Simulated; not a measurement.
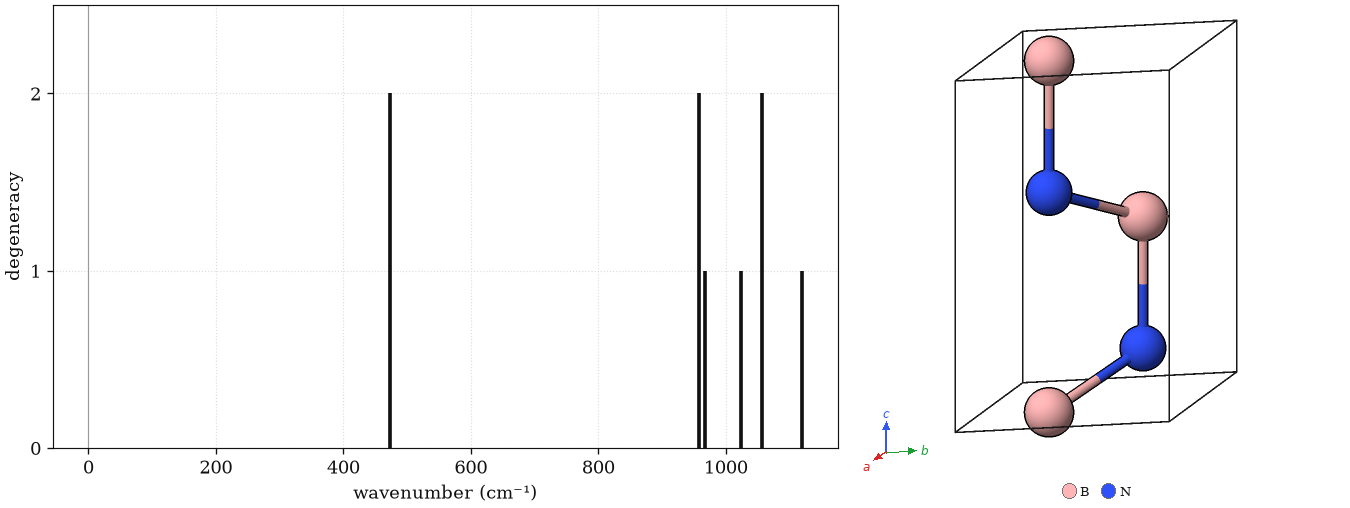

How it was computed, with an electronic-structure code: harmonic phonon frequencies at the zone centre with atoms at rest in the given cell, without the long-range term of polar modes, the three translations left out, imaginary frequencies are negative; plane waves with PAW datasets, Γ-centred k mesh. Level: PBE, no spin polarisation.

```
      setting            value
  wave cutoff           420 eV
       k mesh          12×12×6
  occupations            fixed
     pressure            5 GPa
phonon method  linear response
```

Starting cell:
```
B N
1.0
     2.54330    0.00000    0.00000
    -1.27165    2.20256    0.00000
     0.00000    0.00000    4.20633
B N
2 2
Direct
  0.66667 0.33333 0.99976
  0.33333 0.66667 0.49976
  0.66667 0.33333 0.62524
  0.33333 0.66667 0.12524
```

**Figure.** Zone-centre optical phonon frequencies (the three acoustic modes are left out) for BN, space group P6_3mc (No. 186). The conventional cell is drawn beside the plot.

No frequency is imaginary, so the structure is stable to these displacements (zone-boundary modes weren't tested here). The highest mode lies at 1119.4 cm⁻¹ (without the field of polar modes). The optical modes lie at 473.0 (×2), 957.5 (×2), 967.5, 1023.4, 1056.6 (×2), 1119.4 cm⁻¹.

Input file:
```
crystal:
  lattice:
    - [2.5433023928, 0.0, 0.0]
    - [-1.2716511964, 2.2025644816, 0.0]
    - [0.0, 0.0, 4.2063340361]
  atoms:
    - { symbol: B, position: [0.6666666667, 0.3333333333, 0.9997602446] }
    - { symbol: B, position: [0.3333333333, 0.6666666667, 0.4997602446] }
    - { symbol: "N", position: [0.6666666667, 0.3333333333, 0.6252397554] }
    - { symbol: "N", position: [0.3333333333, 0.6666666667, 0.1252397554] }
basis:
  ecutwfc: 420
kpoints:
  mp_grid: { grid: [12, 12, 6] }
hamiltonian:
  xc: pbe
scf:
  occupations: { method: fixed }
output:
  eigenvalues: true
phonons:
  method: dfpt
  dielectric: true
  rigid_motions: translations
  eigenvectors: true
```

Run as:
```bash
dft run input.yaml --threads 1 --pin off --max-ram 3072MiB --backend cpu --events-out ev --progress --plain --runs-dir out
```

Cost: the PBE phonon run behind this took 70 s (wall time) on one thread of AMD EPYC 7R43 (Zen 3), with a peak memory of 0.66 GiB. The host was shared, so the time is rough. The program was a development build.
